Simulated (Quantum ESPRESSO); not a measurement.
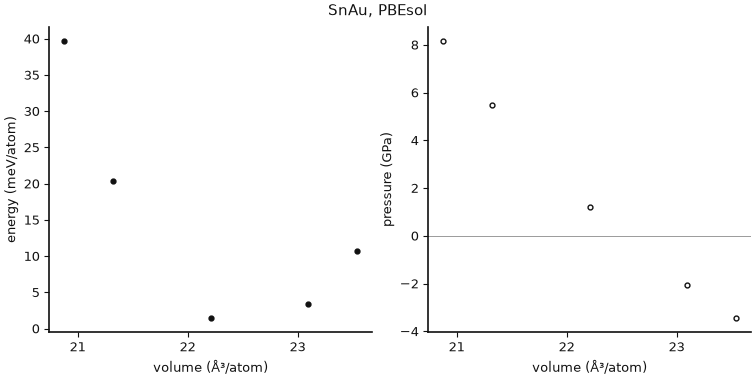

The figure shows the energy and pressure against volume for SnAu, space group P6_3/mmc (No. 194).

Starting cell:
```xyz
4
Lattice="4.3140 0.0000 0.0000 -2.1570 3.7360 0.0000 0.0000 0.0000 5.5120" Properties=species:S:1:pos:R:3 pbc="T T T"
Au    0.0000    0.0000    2.7560
Au    0.0000    0.0000    0.0000
Sn    2.1570    1.2453    4.1340
Sn    0.0000    2.4907    1.3780
```

How it was computed, with Quantum ESPRESSO 7.5: plane-wave DFT, no spin polarisation; energies at scaled volumes of the given cell, shape and fractions fixed, counted from the fit's minimum, third-order Birch-Murnaghan fit. Level: PBEsol.

```
       setting            value
        k mesh            7×7×5
   occupations      Fermi–Dirac
smearing width          0.05 eV
    potentials  GBRV 1.5 PBEsol
   wave cutoff         925.2 eV
density cutoff          7401 eV
```

The points at volume 21.77 Å³/atom and 22.65 Å³/atom are left out of the plot. What values does the calculation give there?

| volume (Å³/atom) | energy (meV/atom) | pressure (GPa) |
| --- | --- | --- |
| 21.77 | 7.92 | 3.19 |
| 22.65 | 0.13 | −0.55 |

Caveats: spin-orbit coupling left out, heavy elements; the atomic fractions, and in a volume scan the shape, are frozen while scaling, which makes layered, chain and framework solids too stiff.

Timing: the PBEsol equation of state behind this (4 atoms in its input) took 10 min of wall time on 2 MPI ranks of Intel Xeon Platinum 8175M (Skylake/Cascade Lake). Launch command: `OMP_NUM_THREADS=1 mpirun -n 2 pw.x -nk 2 -in pw.in > pw.out`. The host was shared with other jobs, which can slow a run.
